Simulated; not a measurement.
# Ti: geometry relaxation (part 3 of 3)

Ti (interface cell, 20 atoms in the cell); DFT PBE, scalar-relativistic, plane waves, PAW, no spin polarisation; cutoff 420 eV, 12×12×2 k-mesh, Gaussian smearing of 0.1 eV. The structure derives from an entry of the Crystallography Open Database. It belongs to a series of runs on one base structure; here: symmetric tilt boundary Sigma 5 (3 1 0), mirror between planes, shift [0, 0.5].

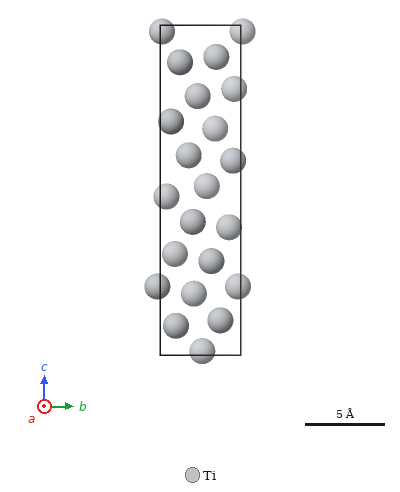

*The geometry at step 5 of the log (spheres-only view of the cell of the calculation, along the a axis).*

File populations.tsv, continued
```
14	Ti	0_3S	-	1.923149
14	Ti	0_4S	-	0.953579
14	Ti	1_3P	-	5.985966
14	Ti	2_3D	-	3.052543
15	Ti	0_3S	-	1.930530
15	Ti	0_4S	-	0.935539
15	Ti	1_3P	-	5.988925
15	Ti	2_3D	-	2.991549
16	Ti	0_3S	-	1.928853
16	Ti	0_4S	-	0.936528
16	Ti	1_3P	-	5.988509
16	Ti	2_3D	-	3.009680
17	Ti	0_3S	-	1.928853
17	Ti	0_4S	-	0.936528
17	Ti	1_3P	-	5.988509
17	Ti	2_3D	-	3.009680
18	Ti	0_3S	-	1.923149
18	Ti	0_4S	-	0.953579
18	Ti	1_3P	-	5.985966
18	Ti	2_3D	-	3.052543
19	Ti	0_3S	-	1.928818
19	Ti	0_4S	-	0.921912
19	Ti	1_3P	-	5.987778
19	Ti	2_3D	-	3.006458
```

Trajectory as extended XYZ (Å, eV, eV/Å), 5 of the 10 frames kept, from step=1 to step=10
```
20
Lattice="3.2555 0.0000 0.0000 -1.6278 5.1474 0.0000 0.0000 0.0000 20.8896" Properties=species:S:1:pos:R:3:forces:R:3 step=1 energy=-49989.43488 pressure_GPa=-0.83
Ti    0.0000    3.0884    0.5147   -0.8407  -0.0316   0.1416
Ti    0.0000    2.0590    3.6032   -0.0804  -0.0102  -0.1713
Ti    0.0000    1.0295    6.6916    0.0804   0.0102   0.1713
Ti    0.0000    4.1179    7.7211   -0.1491   0.1667  -0.0496
Ti    1.6278    1.0295    1.5442    0.7602   0.2030   0.6330
Ti    1.6278    4.1179    2.5737    0.1491  -0.1667   0.0496
Ti    1.6278    0.0000    4.6327   -0.0519  -0.0268  -0.1043
Ti    1.6278    3.0884    5.6621    0.0519   0.0268   0.1043
Ti    1.6278    2.0590    8.7506   -0.7602  -0.2030  -0.6330
Ti    1.6278    5.1474    9.7801    0.8407   0.0316  -0.1416
Ti    0.8139    0.5147   20.2249   -0.8407  -0.0316  -0.1416
Ti   -0.8139    4.6327   17.1364   -0.0804  -0.0102   0.1713
Ti   -0.8139    3.6032   14.0480    0.0804   0.0102  -0.1713
Ti    0.8139    1.5442   13.0185   -0.1491   0.1667   0.0496
Ti    0.8139    3.6032   19.1954    0.7602   0.2030  -0.6330
Ti    2.4416    1.5442   18.1659    0.1491  -0.1667  -0.0496
Ti    0.8139    2.5737   16.1070   -0.0519  -0.0268   0.1043
Ti    2.4416    0.5147   15.0775    0.0519   0.0268  -0.1043
Ti    0.8139    4.6327   11.9890   -0.7602  -0.2030   0.6330
Ti   -0.8139    2.5737   10.9596    0.8407   0.0316   0.1416
20
Lattice="3.2555 0.0000 0.0000 -1.6278 5.1474 0.0000 0.0000 0.0000 20.5342" Properties=species:S:1:pos:R:3:forces:R:3 step=3 energy=-49990.76320 pressure_GPa=1.14
Ti   -0.2676    3.0002    0.2794    0.3092  -0.2340   0.1652
Ti   -0.0029    2.1181    3.7028    0.1804   0.1013   0.3419
Ti    0.0029    0.9703    6.4168   -0.1804  -0.1013  -0.3419
Ti   -0.0084    4.2757    7.7670    0.2247   0.0084   0.2961
Ti    1.7336    1.0901    1.7380   -0.2559  -0.0334  -0.0566
Ti    1.6362    3.9602    2.3526   -0.2247  -0.0084  -0.2961
Ti    1.6198   -0.1095    4.3568    0.0309  -0.1063   0.0370
Ti    1.6357    3.1979    5.7629   -0.0309   0.1063  -0.0370
Ti    1.5219    1.9983    8.3816    0.2559   0.0334   0.0566
Ti    1.8953    5.2357    9.8403   -0.3092   0.2340  -0.1652
Ti    0.5463    0.4265   20.1073    0.3092  -0.2340  -0.1652
Ti   -0.8168    4.6918   16.6839    0.1804   0.1013  -0.3419
Ti   -0.8110    3.5440   13.9699   -0.1804  -0.1013   0.3419
Ti    0.8055    1.7020   12.6197    0.2247   0.0084  -0.2961
Ti    0.9197    3.6639   18.6487   -0.2559  -0.0334   0.0566
Ti    2.4500    1.3865   18.0341   -0.2247  -0.0084   0.2961
Ti    0.8059    2.4642   16.0299    0.0309  -0.1063  -0.0370
Ti    2.4496    0.6242   14.6239   -0.0309   0.1063   0.0370
Ti    0.7080    4.5720   12.0051    0.2559   0.0334  -0.0566
Ti   -0.5463    2.6620   10.5465   -0.3092   0.2340   0.1652
20
Lattice="3.2555 0.0000 0.0000 -1.6278 5.1474 0.0000 0.0000 0.0000 21.0694" Properties=species:S:1:pos:R:3:forces:R:3 step=5 energy=-49991.50942 pressure_GPa=-1.18
Ti   -0.1453    2.6877    0.2564    0.0911  -0.2707   0.1216
Ti    0.0143    2.1503    3.9227   -0.0240  -0.0165  -0.3300
Ti   -0.0143    0.9381    6.4607    0.0240   0.0165   0.3300
Ti    0.0336    4.3943    8.1618    0.0517  -0.0156  -0.1080
Ti    1.6568    1.0085    1.8766   -0.0134   0.0064  -0.0201
Ti    1.5942    3.8416    2.2216   -0.0517   0.0156   0.1080
Ti    1.6258   -0.1811    4.3817   -0.0447   0.0955   0.1535
Ti    1.6297    3.2696    6.0017    0.0447  -0.0955  -0.1535
Ti    1.5987    2.0800    8.5069    0.0134  -0.0064   0.0201
Ti    1.7730    5.5481   10.1271   -0.0911   0.2707  -0.1216
Ti    0.6686    0.1140   20.6618    0.0911  -0.2707  -0.1216
Ti   -0.7996    4.7240   16.9954   -0.0240  -0.0165   0.3300
Ti   -0.8281    3.5118   14.4574    0.0240   0.0165  -0.3300
Ti    0.8475    1.8206   12.7564    0.0517  -0.0156   0.1080
Ti    0.8429    3.5822   19.0416   -0.0134   0.0064   0.0201
Ti    2.4080    1.2679   18.6965   -0.0517   0.0156  -0.1080
Ti    0.8119    2.3926   16.5365   -0.0447   0.0955  -0.1535
Ti    2.4436    0.6959   14.9164    0.0447  -0.0955   0.1535
Ti    0.7848    4.6537   12.4113    0.0134  -0.0064  -0.0201
Ti   -0.6686    2.9744   10.7911   -0.0911   0.2707   0.1216
20
Lattice="3.2555 0.0000 0.0000 -1.6278 5.1474 0.0000 0.0000 0.0000 21.4572" Properties=species:S:1:pos:R:3:forces:R:3 step=8 energy=-49991.76293 pressure_GPa=-2.89
Ti   -0.0566    2.4371    0.2860   -0.0084  -0.0216  -0.0103
Ti    0.0035    2.1115    3.9560    0.0039  -0.0016   0.0195
Ti   -0.0035    0.9769    6.6185   -0.0039   0.0016  -0.0195
Ti    0.0261    4.5183    8.3176   -0.0006  -0.0209   0.0129
Ti    1.6510    0.8731    1.9313    0.0037  -0.0037  -0.0055
Ti    1.6017    3.7176    2.2570    0.0006   0.0209  -0.0129
Ti    1.6232   -0.2013    4.4857   -0.0015  -0.0097   0.0253
Ti    1.6323    3.2898    6.0888    0.0015   0.0097  -0.0253
Ti    1.6045    2.2153    8.6433   -0.0037   0.0037   0.0055
Ti    1.6843    5.7987   10.2885    0.0084   0.0216   0.0103
Ti    0.7573   -0.1366   21.0171   -0.0084  -0.0216   0.0103
Ti   -0.8104    4.6852   17.3471    0.0039  -0.0016  -0.0195
Ti   -0.8173    3.5506   14.6846   -0.0039   0.0016   0.0195
Ti    0.8399    1.9446   12.9856   -0.0006  -0.0209  -0.0129
Ti    0.8372    3.4468   19.3719    0.0037  -0.0037   0.0055
Ti    2.4156    1.1439   19.0462    0.0006   0.0209   0.0129
Ti    0.8093    2.3724   16.8174   -0.0015  -0.0097  -0.0253
Ti    2.4462    0.7161   15.2143    0.0015   0.0097   0.0253
Ti    0.7906    4.7890   12.6599   -0.0037   0.0037  -0.0055
Ti   -0.7573    3.2250   11.0146    0.0084   0.0216  -0.0103
20
Lattice="3.2555 0.0000 0.0000 -1.6278 5.1474 0.0000 0.0000 0.0000 21.4506" Properties=species:S:1:pos:R:3:forces:R:3 step=10 energy=-49991.76458 pressure_GPa=-2.87
Ti   -0.0590    2.4221    0.2837    0.0037   0.0044   0.0019
Ti    0.0036    2.1107    3.9562    0.0002  -0.0014   0.0001
Ti   -0.0036    0.9777    6.6151   -0.0002   0.0014  -0.0001
Ti    0.0273    4.5215    8.3198    0.0034   0.0049   0.0004
Ti    1.6500    0.8667    1.9321   -0.0004   0.0002   0.0012
Ti    1.6005    3.7143    2.2515   -0.0034  -0.0049  -0.0004
Ti    1.6231   -0.2029    4.4870   -0.0018   0.0004  -0.0017
Ti    1.6324    3.2913    6.0843    0.0018  -0.0004   0.0017
Ti    1.6055    2.2217    8.6391    0.0004  -0.0002  -0.0012
Ti    1.6867    5.8137   10.2876   -0.0037  -0.0044  -0.0019
Ti    0.7549   -0.1516   21.0129    0.0037   0.0044  -0.0019
Ti   -0.8103    4.6844   17.3404    0.0002  -0.0014  -0.0001
Ti   -0.8175    3.5515   14.6814   -0.0002   0.0014   0.0001
Ti    0.8411    1.9478   12.9768    0.0034   0.0049  -0.0004
Ti    0.8361    3.4404   19.3644   -0.0004   0.0002  -0.0012
Ti    2.4144    1.1406   19.0451   -0.0034  -0.0049   0.0004
Ti    0.8092    2.3708   16.8096   -0.0018   0.0004   0.0017
Ti    2.4463    0.7176   15.2123    0.0018  -0.0004  -0.0017
Ti    0.7916    4.7954   12.6574    0.0004  -0.0002   0.0012
Ti   -0.7549    3.2400   11.0090   -0.0037  -0.0044   0.0019
```

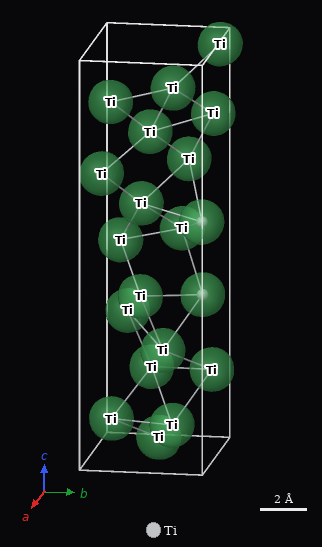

*Isosurface of the valence pseudo-density at 0.4 e/Å³ (green), seen at an oblique angle. Sticks mark near contacts. The outline is the calculation cell.*

At this value the density breaks into separate islands; it holds about 75 % of the electrons treated as valence (semicore included). It is pinched off along the Ti–Ti (2.73 Å), Ti–Ti (2.79 Å), Ti–Ti (2.84 Å) and Ti–Ti (2.88 Å) contacts. On the grid the lowest density along these lines, outside the cores, is 0.21 e/Å³ (Ti–Ti, 2.73 Å), 0.2 e/Å³ (Ti–Ti, 2.79 Å), 0.21 e/Å³ (Ti–Ti, 2.84 Å) and 0.18 e/Å³ (Ti–Ti, 2.88 Å). The plotted fields are those of the smooth pseudo-waves, so they aren't physical inside the PAW spheres.

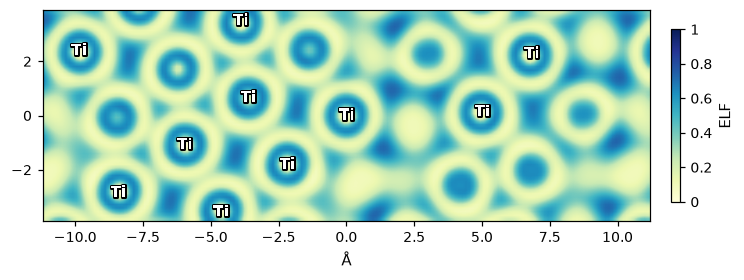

*ELF on the (111) plane of the calculation cell.*

Atoms in the plane: Ti. Ti–Ti (2.82 Å): the ELF is about 0.20 at the midpoint (no shared electron pair). Ti–Ti (2.84 Å): the ELF is about 0.20 at the midpoint (no shared electron pair). Ti–Ti (2.87 Å): the ELF is about 0.20 at the midpoint; no shared electron pair. Ti–Ti (2.93 Å): the ELF is about 0.25 at the midpoint; no localised pair between them. Ti–Ti (3.01 Å): the ELF is about 0.30 at the midpoint (no localised pair between them).  The strong features right at Ti lie inside the PAW spheres (semicore, d or f shells) and say nothing about bonding.

The run was set up as follows.

The input
```yaml
crystal:
  lattice:
    - [3.255505526, 0.0, 0.0]
    - [-1.627752763, 5.1474061987, 0.0]
    - [0.0, 0.0, 20.8896247948]
  atoms:
    - { symbol: Ti, position: [0.3, 0.6, 0.0246409701] }
    - { symbol: Ti, position: [0.2, 0.4, 0.1724867907] }
    - { symbol: Ti, position: [0.1, 0.2, 0.3203326112] }
    - { symbol: Ti, position: [0.4, 0.8, 0.3696145514] }
    - { symbol: Ti, position: [0.6, 0.2, 0.0739229103] }
    - { symbol: Ti, position: [0.9, 0.8, 0.1232048505] }
    - { symbol: Ti, position: [0.5, 0.0, 0.2217687309] }
    - { symbol: Ti, position: [0.8, 0.6, 0.271050671] }
    - { symbol: Ti, position: [0.7, 0.4, 0.4188964916] }
    - { symbol: Ti, position: [1.0, 1.0, 0.4681784318] }
    - { symbol: Ti, position: [0.3, 0.1, 0.9681784318] }
    - { symbol: Ti, position: [0.2, 0.9, 0.8203326112] }
    - { symbol: Ti, position: [0.1, 0.7, 0.6724867907] }
    - { symbol: Ti, position: [0.4, 0.3, 0.6232048505] }
    - { symbol: Ti, position: [0.6, 0.7, 0.9188964916] }
    - { symbol: Ti, position: [0.9, 0.3, 0.8696145514] }
    - { symbol: Ti, position: [0.5, 0.5, 0.771050671] }
    - { symbol: Ti, position: [0.8, 0.1, 0.7217687309] }
    - { symbol: Ti, position: [0.7, 0.9, 0.5739229103] }
    - { symbol: Ti, position: [0.0, 0.5, 0.5246409701] }
basis:
  ecutwfc: 420
kpoints:
  mp_grid: { grid: [12, 12, 2] }
hamiltonian:
  xc: pbe
scf:
  occupations: { method: gaussian, width: 0.1 }
output:
  forces: true
  stress: true
  eigenvalues: true
  populations: true
  write_density: true
  write_potential: true
  elf: true
  volumetric_format: npy
relax:
  adjacent_minimum: "off"
  f_tol: 0.02
  max_steps: 60
  cell: { fix: [a, b, alpha, beta, gamma], stress_tol: 0.1 }
```

Command:
```bash
dft run input.yaml --threads 4 --pin off --max-ram 11264MiB --backend cpu --events-out ev --progress --plain --runs-dir out
```

Results in brief

```csv
quantity,value
outcome,converged
electrons treated,240
free energy,−49991.7646 eV
Fermi energy,12.648 eV
gap on the k-point mesh,none (metallic)
final volume,359.46 Å³
largest force (length of the vector) at the end,0.006 eV/Å
hardware,"4 threads of AMD EPYC (Zen 5), 32 GiB of memory available, shared host"
wall time,9.2 min (CPU time 37 min)
peak memory,5.1 GiB
```
